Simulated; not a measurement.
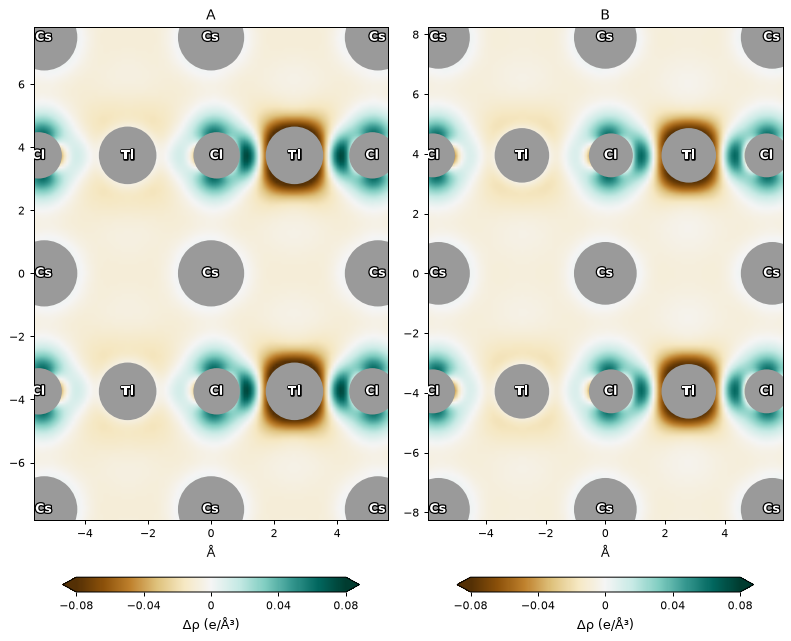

CsTlCl3: deformation density on the (110) plane of the conventional cell at two volumes, with the same fractional coordinates and one colour scale. Grey discs cover the cores.

Space group Fm-3m. The cell comes from a database of computed structures, not from a measurement.

Method: DFT PBE, scalar-relativistic, plane waves, PAW.

### How do the two volumes compare, and how does the bonding charge respond?

B is the larger cell: A has 85 % of the volume of B. From B to A, Cl–Tl goes from 2.61 to 2.47 Å, and Δρ at its midpoint from +0.03 to +0.04 e/Å³. The pressure is 1.0 GPa in B and 7.3 GPa in A. Bader charges in B: Cs +0.90, Tl +0.76 to +1.26 and Cl −0.63 e; in A: Cs +0.87, Tl +0.73 to +1.29 and Cl −0.63 e. The rearranged charge is 0.19 e an atom in B and 0.17 e in A. The scaled cell isn't relaxed: forces reach 1.0 eV/Å.

Run times: 48 s (base cell) and 51 s (scaled cell), on 2 threads of Arm Neoverse N1, with other jobs on the host.
